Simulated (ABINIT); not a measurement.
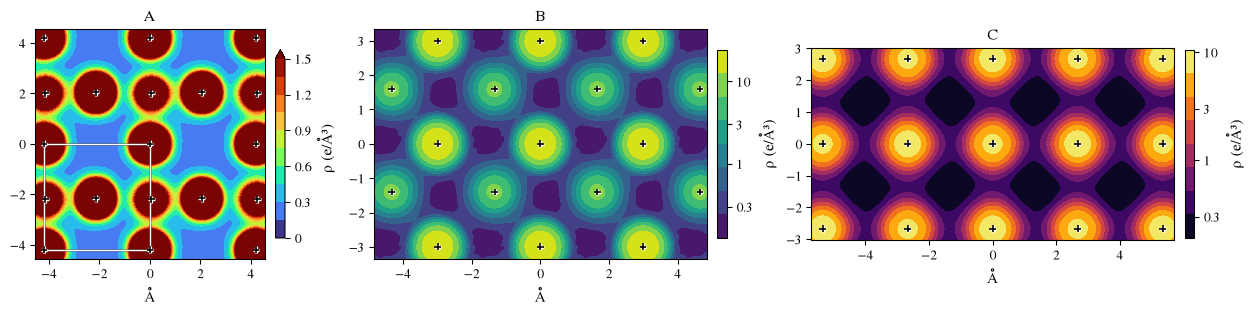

The valence electron density of 3 systems, each on a plane through atoms (crosses mark nuclei in the plane).

Computed with ABINIT, Kohn-Sham DFT of a periodic cell, PBE, JTH PAW PBE v2.0.

System 1: CuO, the (101̄) plane of the calculation cell. Space group P1; a cell that goes back to a database of computed crystals (as listed there, or changed since), not necessarily the ambient phase; not relaxed (largest force 1.2 eV/Å); computed pressure about 5 GPa in this cell.

System 2: Mo2N, the (001) plane of the conventional cell. Space group P1; not relaxed (largest force 1.6 eV/Å); computed pressure about 12 GPa in this cell.

System 3: NbW, the (100) plane of the conventional cell. Space group Fm-3m; a generated structure, not necessarily the stable one.

```
Nb W
1.0
     5.34657    0.00000    0.00000
     0.00000    5.34657    0.00000
     0.00000    0.00000    5.34657
Nb W
4 4
Cartesian
  0.0000 0.0000 0.0000
  2.6733 2.6733 0.0000
  2.6733 0.0000 2.6733
  0.0000 2.6733 2.6733
  2.6733 0.0000 0.0000
  0.0000 2.6733 0.0000
  0.0000 0.0000 2.6733
  2.6733 2.6733 2.6733
```

### Match each panel to its system.

Panel A is system 2, Mo2N: the plane holds Mo and N. Mo–N (2.00 Å): ρ is about 0.87 e/Å³ halfway. Panel B is system 1, CuO: the plane holds Cu and O. Cu–O (1.94 Å): the density is about 0.64 e/Å³ at the midpoint. Panel C is system 3, NbW: the plane holds Nb and W. Nb–W (2.67 Å): ρ is about 0.45 e/Å³ halfway.

Timing: 3 timed runs behind this (PBE single point; inputs of 2 to 6 atoms) took 18 s to 15 min of wall time each, on 1 to 4 threads or MPI ranks of Arm Neoverse V1 or Arm Neoverse V2. Launch command of the longest: `mpirun --bind-to none -np 4 abinit run.abi > log 2>&1`. The hosts were shared, so the times are rough.
